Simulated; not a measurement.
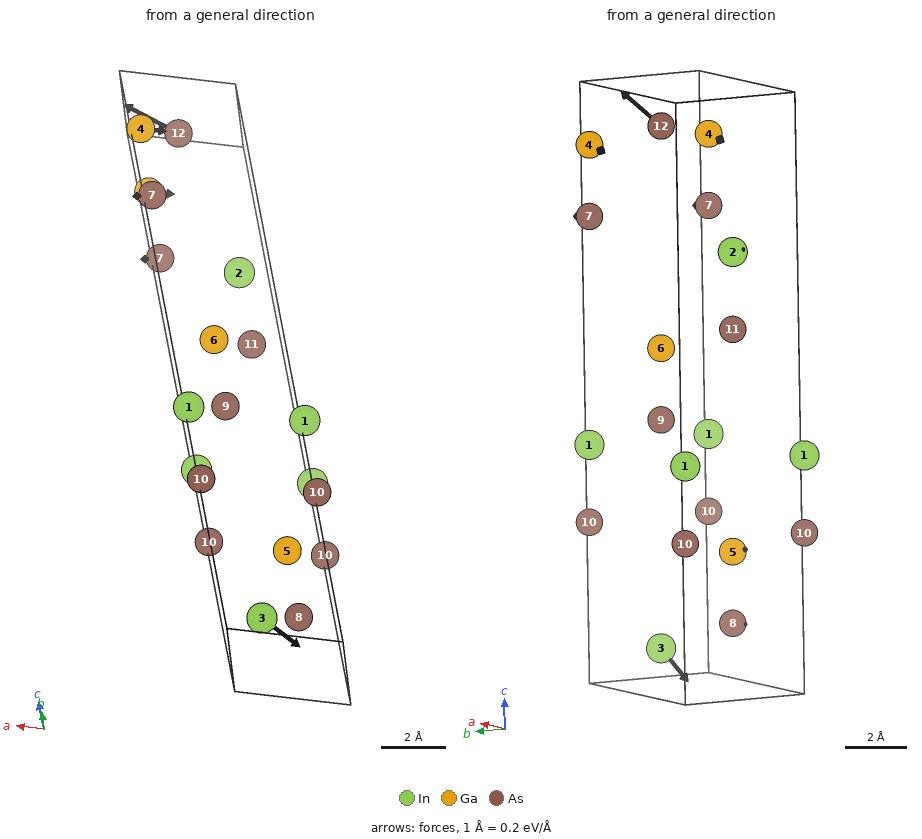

Spheres-only model, viewed from two general directions. One simulation cell is framed, with atoms on its boundary repeated. The arrows are the computed forces on the atoms.

System: InGaAs₂. Computed with DFT r2SCAN, scalar-relativistic, plane waves, PAW. Settings: a cutoff energy of 500 eV, a 9×9×2 grid in reciprocal space, Gaussian smearing of 0.03 eV, no spin polarisation.

Is this geometry relaxed?

Answer. No. The atoms still feel forces of up to about 0.32 eV/Å, far above a usual threshold of 0.01 to 0.03 eV/Å.

Name the atom under the greatest force.

Answer. As12, about 0.32 eV/Å.

It derives from a structure listed in the Materials Project. The cell was then strained or its atoms displaced on purpose. It went into a calculation with the program.

Time and hardware: the r2SCAN single point behind this (12 atoms in its input) took 85 s of wall time on 2 threads of AMD EPYC 9R45 (Zen 5), with a peak memory of 2.7 GiB. The host was shared, and the program was a development build.
